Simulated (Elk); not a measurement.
**TiMo: 6 runs along one coordinate**

System: TiMo (2 atoms in the cell).
Method: Kohn-Sham DFT of a periodic cell, PBEsol, APW+lo converged, no spin polarisation (Elk 11.2.3 (patched build)).

The 6 runs differ only in the geometry, by an even scaling of the cell at fixed fractional positions. The structure derives from a Materials Project entry.

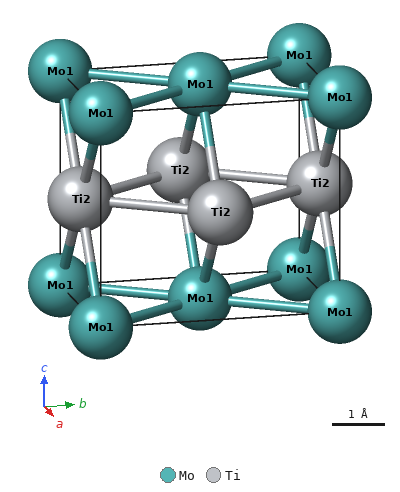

Figure 1. The structure of run 4 (ball-and-stick view of the cell 2 times as large as that of the calculation, set on its symmetry axes, seen slightly off an axis; atoms are numbered from 1 in the order of the input). An atom can appear more than once, as a periodic image.

## The input (elk.in) of run 4
```
tasks
  0

xctype
  22

rgkmax
  10.0

gmaxvr
  20.0

lmaxapw
  10

lmaxo
  10

nrmtscf
  1.5

nxlo
  2

lorbcnd
  .true.

nempty
  8

epspot
  1e-06

epsengy
  1e-05

maxscl
  120

stype
  3

swidth
  0.001837466

tforce
  .true.

sppath
  './'

avec
  3.03135836436 -4.49009366002 0.00000000000
  3.03135836436 4.49009366002 0.00000000000
  0.00000000000 0.00000000000 8.08589770901

atoms
  2
  'Mo.in'
  1
  0.0000000000 0.0000000000 0.0000000000   0.000 0.000 0.000
  'Ti.in'
  1
  0.5000000000 0.5000000000 0.5000000000   0.000 0.000 0.000

ngridk
  10 10 6
```

## Species file Mo.in of run 4
```
 'Mo'                                       : spsymb
 'molybdenum'                               : spname
  -42.0000                                  : spzn
   174887.9214                              : spmass
  0.308607E-06    2.4400    48.6428    600    : rminsp, rmt, rmaxsp, nrmt
  15                                        : nstsp
   1   0   1   2.00000  T                   : nsp, lsp, ksp, occsp, spcore
   2   0   1   2.00000  T
   2   1   1   2.00000  T
   2   1   2   4.00000  T
   3   0   1   2.00000  T
   3   1   1   2.00000  T
   3   1   2   4.00000  T
   3   2   2   4.00000  T
   3   2   3   6.00000  T
   4   0   1   2.00000  F
   4   1   1   2.00000  F
   4   1   2   4.00000  F
   4   2   2   3.00000  F
   4   2   3   2.00000  F
   5   0   1   1.00000  F
   1                                        : apword
    0.1500   0  F                           : apwe0, apwdm, apwve
   0                                        : nlx
   6                                        : nlorb
   0   2                                    : lorbl, lorbord
    0.1500   0  F                           : lorbe0, lorbdm, lorbve
    0.1500   1  F
   1   2                                    : lorbl, lorbord
    0.1500   0  F                           : lorbe0, lorbdm, lorbve
    0.1500   1  F
   2   2                                    : lorbl, lorbord
    0.1500   0  F                           : lorbe0, lorbdm, lorbve
    0.1500   1  F
   0   2                                    : lorbl, lorbord
    0.1500   0  F                           : lorbe0, lorbdm, lorbve
   -2.3643   0  T
   1   2                                    : lorbl, lorbord
    0.1500   0  F                           : lorbe0, lorbdm, lorbve
   -1.3863   0  T
   2   2                                    : lorbl, lorbord
    0.1500   0  F                           : lorbe0, lorbdm, lorbve
   -0.1404   0  T
```

## Species file Ti.in of run 4
```
 'Ti'                                       : spsymb
 'titanium'                                 : spname
  -22.0000                                  : spzn
   87256.20317                              : spmass
  0.426401E-06    2.2600    49.1981    500    : rminsp, rmt, rmaxsp, nrmt
   9                                        : nstsp
   1   0   1   2.00000  T                   : nsp, lsp, ksp, occsp, spcore
   2   0   1   2.00000  T
   2   1   1   2.00000  T
   2   1   2   4.00000  T
   3   0   1   2.00000  F
   3   1   1   2.00000  F
   3   1   2   4.00000  F
   3   2   2   2.00000  F
   4   0   1   2.00000  F
   1                                        : apword
    0.1500   0  F                           : apwe0, apwdm, apwve
   0                                        : nlx
   5                                        : nlorb
   0   2                                    : lorbl, lorbord
    0.1500   0  F                           : lorbe0, lorbdm, lorbve
    0.1500   1  F
   1   2                                    : lorbl, lorbord
    0.1500   0  F                           : lorbe0, lorbdm, lorbve
    0.1500   1  F
   2   2                                    : lorbl, lorbord
    0.1500   0  F                           : lorbe0, lorbdm, lorbve
    0.1500   1  F
   0   2                                    : lorbl, lorbord
    0.1500   0  F                           : lorbe0, lorbdm, lorbve
   -2.2872   0  T
   1   2                                    : lorbl, lorbord
    0.1500   0  F                           : lorbe0, lorbdm, lorbve
   -1.4164   0  T
```

Command:
```bash
OMP_NUM_THREADS=2 elk
```

Lattice vectors (Å) and fractional positions of run 4:
```
   1.604126   -2.376055    0.000000
   1.604126    2.376055    0.000000
   0.000000    0.000000    4.278873
Mo  0.000000  0.000000  0.000000
Ti  0.500000  0.500000  0.500000
```

Run 3 differs from it as follows:
```diff
-  3.03135836436 -4.49009366002 0.00000000000
-  3.03135836436 4.49009366002 0.00000000000
-  0.00000000000 0.00000000000 8.08589770901
+  2.99120319429 -4.43061521754 0.00000000000
+  2.99120319429 4.43061521754 0.00000000000
+  0.00000000000 0.00000000000 7.97878711442
```

## Results, with one run withheld

| run | volume per atom (Å³) | free energy per atom, from the lowest run given (meV) |
| --- | --- | --- |
| 1 | 15.030 | 5.27 |
| 2 | 15.350 | 0.00 |
| 3 | 15.669 | ? |
| 4 | 16.309 | 28.82 |
| 5 | 16.629 | 51.02 |
| 6 | 16.948 | 78.53 |

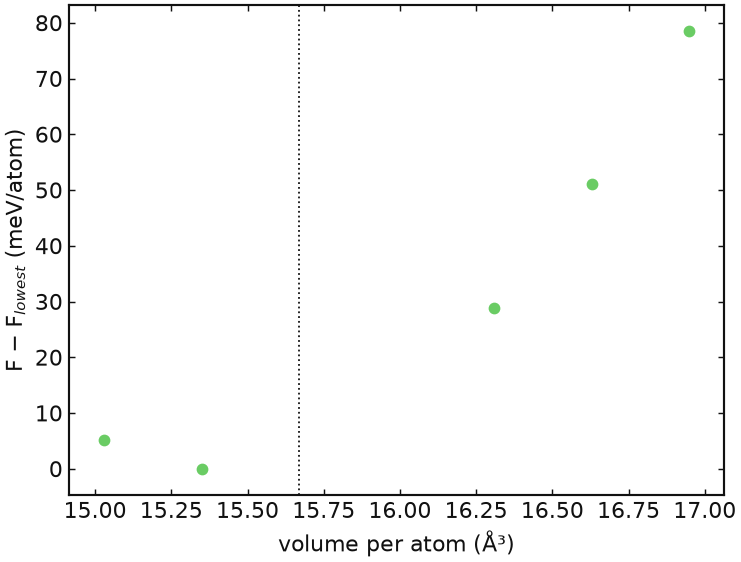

Figure 2. Free energy per atom of the runs given; the dotted line marks run 3.

Fit the runs given and predict run 3.

A cubic polynomial in V^(−2/3) (the Birch–Murnaghan form), fitted to the 5 runs given, misses them by at most 0.02 meV per atom. With x = V^(−2/3) − 0.15733 Å⁻², it reads F = 13.973 − 6636.9 x + 7.859e+05 x² − 5.6398e+05 x³ (meV per atom). At run 3 it gives 2.65 meV per atom, and the run itself gives 2.66. The fit has its minimum at 15.398 Å³ per atom, where V d²F/dV² gives 188 GPa. Cell shape and fractional positions are held, so this is the stiffness under even scaling; the relaxed bulk modulus wasn't computed.

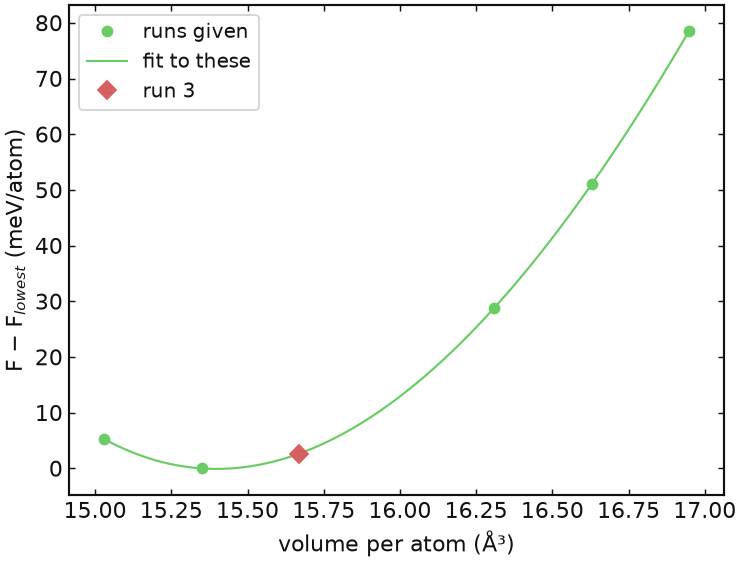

Figure 3. The fit and the withheld run.

## End of the output (run 3)
```
[...]

Charges :
 core                        :    38.00000000
 valence                     :    26.00000000
 interstitial                :    3.679339079
 muffin-tins (core leakage)
  species : 1 (Mo)
   atom 1                    :    40.12352105     ( -0.8228727921E-08)
  species : 2 (Ti)
   atom 1                    :    20.19713987     ( -0.7436105207E-06)
 total in muffin-tins        :    60.32066092
 total calculated charge     :    64.00000332
 total charge                :    64.00000000
 error                       :   0.3316210154E-05

┌──────────────────────────────┐
│ Self-consistent loop stopped │
└──────────────────────────────┘

Wrote STATE.OUT

Warning : forces can be off the total's slope at a low rgkmax or by a GGA

Forces :
 species :    1 (Mo)
  atom :    1
   Hellmann-Feynman          :     0.00000000    0.00000000    0.00000000
   IBS                       :     0.00000000    0.00000000    0.00000000
   total force               :     0.00000000    0.00000000    0.00000000
   total magnitude           :     0.00000000
 species :    2 (Ti)
  atom :    1
   Hellmann-Feynman          :     0.00000000    0.00000000    0.00000000
   IBS                       :     0.00000000    0.00000000    0.00000000
   total force               :     0.00000000    0.00000000    0.00000000
   total magnitude           :     0.00000000
```

Warnings of the run: forces can be off the total's slope: 2 to 8 per cent in diamond at rgkmax 7 and under, 4e-4 Ha/bohr in iron by PBE: check them with a larger rgkmax.

Cost: 6 timed runs behind this (PBEsol equation of state; inputs of 2 atoms) took 2.8 to 3.1 min of wall time each (median 2.9 min), on 2 threads of Arm Neoverse V1. The hosts were shared with other jobs, which can slow a run.
